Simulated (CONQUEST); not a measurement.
## Energy of Mo along an even scaling of the cell

System: Mo (Im-3m, 2 atoms in the cell).
Method: Kohn-Sham DFT of a periodic cell, PBE, PseudoDojo NC PBE, no spin polarisation (CONQUEST 1.3).

The 7 runs differ only in the geometry, by an even scaling of the cell at fixed fractional positions. The structure derives from a Materials Project entry.

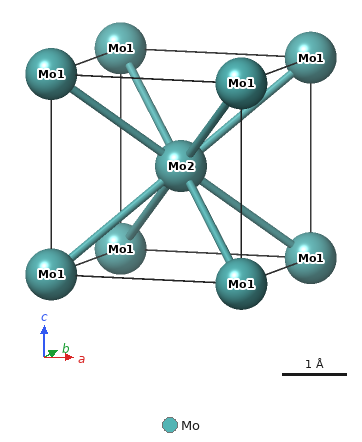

Figure 1. The structure of run 4 (ball-and-stick view of the cell of the calculation, seen slightly off an axis; atoms are numbered from 1 in the order of the input).

**Input of run 4**
```
IO.Title Mo
IO.Coordinates coords.dat
IO.FractionalAtomicCoords T
IO.Iprint 2
IO.Iprint_init 1
General.NumberOfSpecies 1
General.PseudopotentialType hamann
AtomMove.TypeOfRun static
AtomMove.FullStress T
Grid.PointsAlongX 32
Grid.PointsAlongY 32
Grid.PointsAlongZ 32
DM.SolutionMethod diagon
Diag.MPMesh T
Diag.GammaCentred T
Diag.MPMeshX 8
Diag.MPMeshY 8
Diag.MPMeshZ 8
Diag.kT 0.00183747
minE.SCTolerance 1e-6
SC.MaxIters 100
IO.AtomChargeOutput T
%block ChemicalSpeciesLabel
1 95.940 Mo
%endblock
```

Command:
```bash
OMP_NUM_THREADS=1 Conquest
```

Lattice vectors (Å) and fractional positions of run 4:
```
   3.167618    0.000000    0.000000
   0.000000    3.167618    0.000000
   0.000000    0.000000    3.167618
Mo  0.000000  0.000000  0.000000
Mo  0.500000  0.500000  0.500000
```

Run 5 has the same physical settings and fractional positions; its lattice vectors (Å) are:
```
   3.188596    0.000000    0.000000
   0.000000    3.188596    0.000000
   0.000000    0.000000    3.188596
```

**Results, with one run withheld**

| run | volume per atom (Å³) | free energy per atom, from the lowest run given (meV) | pressure (GPa) |
| --- | --- | --- | --- |
| 1 | 14.938 | 39.61 | 17.17 |
| 2 | 15.256 | 13.53 | 9.78 |
| 3 | 15.574 | 0.17 | 3.40 |
| 4 | 15.892 | 0.00 | −2.54 |
| 5 | 16.209 | ? | ? |
| 6 | 16.527 | 29.26 | −12.49 |
| 7 | 16.845 | 58.19 | −16.33 |

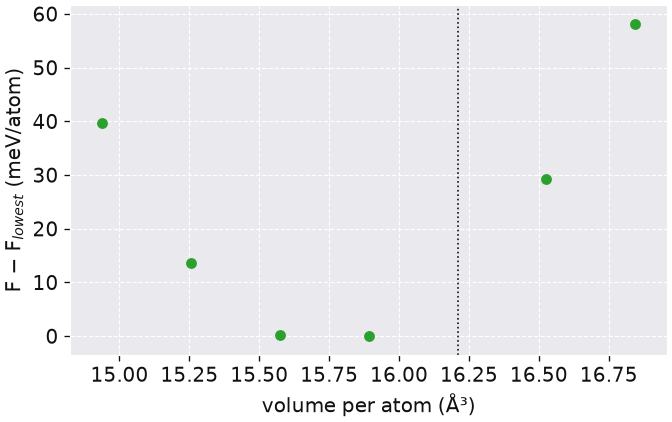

Figure 2. Free energy per atom of the runs given; the dotted line marks run 5.

What should run 5 give?

A cubic polynomial in V^(−2/3) (the Birch–Murnaghan form), fitted to the 6 runs given, misses them by at most 0.35 meV per atom. With x = V^(−2/3) − 0.15872 Å⁻², it reads F = −1.1733 − 977.03 x + 1.2371e+06 x² + 1.3558e+05 x³ (meV per atom). At run 5 it gives 9.63 meV per atom, and the run itself gives 9.93. The slope of the fit gives a pressure −dF/dV of −7.59 GPa there, and the run prints −7.52 GPa. The two needn't agree exactly: the fit is approximate, and the printed stress carries an error of its own. The fit has its minimum at 15.756 Å³ per atom, where V d²F/dV² gives 283 GPa: the bulk modulus at this level, since symmetry fixes the shape and the positions.

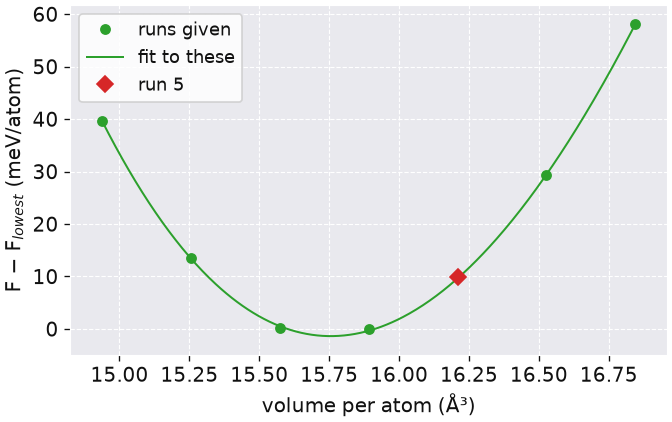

Figure 3. The fit and the withheld run.

**Some lines of the output (run 5)**
```
[...]
          DFT Total Energy                 :      -140.517081044652940 Ha
          Free Energy (E-TS)               :      -140.518917104072159 Ha
          DFT Total Energy                 :      -140.518394253835851 Ha
          Free Energy (E-TS)               :      -140.518897527492015 Ha
          DFT Total Energy                 :      -140.518400780139075 Ha
          Free Energy (E-TS)               :      -140.518895086366172 Ha
          DFT Total Energy                 :      -140.518403438732634 Ha
          Free Energy (E-TS)               :      -140.518895117512443 Ha
          DFT Total Energy                 :      -140.518403489923259 Ha
          Free Energy (E-TS)               :      -140.518894985900403 Ha
          DFT Total Energy                 :      -140.518403365849338 Ha
      | Free Energy as E-TS      =      -140.518894985900403 Ha
      |* DFT total energy        =      -140.518403365849338 Ha
    force: Average pressure:     -7.52495678 GPa
```

Notes: Points of doubt noted for this run: small atomic basis. With a small basis of atomic orbitals these values can differ much from converged plane-wave results.

Cost: 7 timed runs behind this (PBE equation of state) took 2.4 to 2.9 min of wall time each (median 2.6 min), on one thread of AMD EPYC (Zen 3). The hosts were shared with other jobs, which can slow a run.
